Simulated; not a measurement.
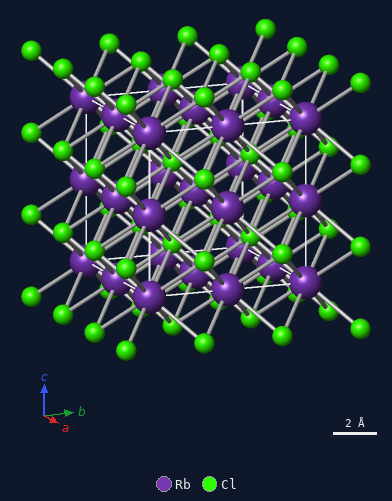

Starting frame of a dynamics run of a 16-atom cell of RbCl (set up in Pm-3m). Style: ball-and-stick. Shown: the simulation cell, slightly off an axis. Bonds to atoms that aren't drawn are left out.

Computed with an electronic-structure code, DFT PBEsol, scalar-relativistic, plane waves, PAW.

Input file:
```yaml
crystal:
  lattice:
    - [0.0, 0.0, 7.9755310707]
    - [7.9755310707, 0.0, 0.0]
    - [0.0, 7.9755310707, 0.0]
  atoms:
    - { symbol: Rb, position: [0.0, 0.0, 0.0] }
    - { symbol: Rb, position: [0.5, 0.0, 0.0] }
    - { symbol: Rb, position: [0.0, 0.0, 0.5] }
    - { symbol: Rb, position: [0.5, 0.0, 0.5] }
    - { symbol: Rb, position: [0.0, 0.5, 0.0] }
    - { symbol: Rb, position: [0.5, 0.5, 0.0] }
    - { symbol: Rb, position: [0.0, 0.5, 0.5] }
    - { symbol: Rb, position: [0.5, 0.5, 0.5] }
    - { symbol: Cl, position: [0.25, 0.25, 0.25] }
    - { symbol: Cl, position: [0.75, 0.25, 0.25] }
    - { symbol: Cl, position: [0.25, 0.25, 0.75] }
    - { symbol: Cl, position: [0.75, 0.25, 0.75] }
    - { symbol: Cl, position: [0.25, 0.75, 0.25] }
    - { symbol: Cl, position: [0.75, 0.75, 0.25] }
    - { symbol: Cl, position: [0.25, 0.75, 0.75] }
    - { symbol: Cl, position: [0.75, 0.75, 0.75] }
basis:
  ecutwfc: 420
kpoints:
  mp_grid: { grid: [1, 1, 1], shift: [0.0, 0.0, 0.0] }
hamiltonian:
  xc: pbesol
scf:
  occupations: { method: fermi_dirac, width: 0.1034 }
  lower_state_search: "off"
  convergence: { dr2_threshold: 1.0e-07 }
output:
  forces: true
  stress: true
md:
  timestep: 3.0
  n_steps: 131
  ensemble: nvt_langevin
  temperature: 1200.0
  initial_velocities: maxwell_boltzmann
  seed: 76738
  friction: 0.005
```

Launched with:
```bash
dft run input.yaml --threads 4 --pin off --max-ram 5120MiB --backend cpu --events-out ev --progress --plain --runs-dir out
```

What does the trajectory do?

Answer. The mean temperature in the second half is 1144 K (standard deviation 193 K). The potential energy in the second half lies on average 114 meV per atom above the first frame. The mean pressure there is 3.4 GPa. In the second half of the run the atoms are, in the root-mean-square, this far from where they began (common drift taken out): Rb 0.75 Å, Cl 0.65 Å. Against the typical shortest distance between atoms in the first frame, about 3.5 Å these are large excursions, but over 393 fs one can't yet tell strong vibration from the start of diffusion.

Along the run (each row but the first and the last is the mean over the interval that it begins):

| time (fs) | potential energy (meV/atom) | T (K) | p (GPa) |
| --- | --- | --- | --- |
| 0.0 | 0.0 | 1125 | 0.1 |
| 48.0 | 57.0 | 1001 | 1.5 |
| 96.0 | 89.8 | 838 | 2.5 |
| 144.0 | 90.1 | 865 | 2.8 |
| 192.0 | 78.5 | 1105 | 3.0 |
| 240.0 | 121.4 | 954 | 3.5 |
| 288.0 | 132.6 | 1060 | 3.7 |
| 336.0 | 113.9 | 1398 | 3.4 |
| 384.0 | 133.2 | 1396 | 3.5 |

The paths of the atoms:

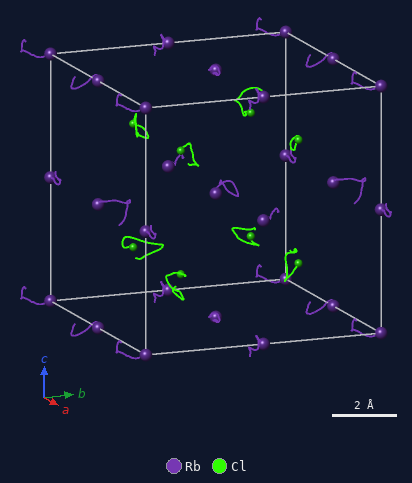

The run took about 3 core-minutes on a shared host.
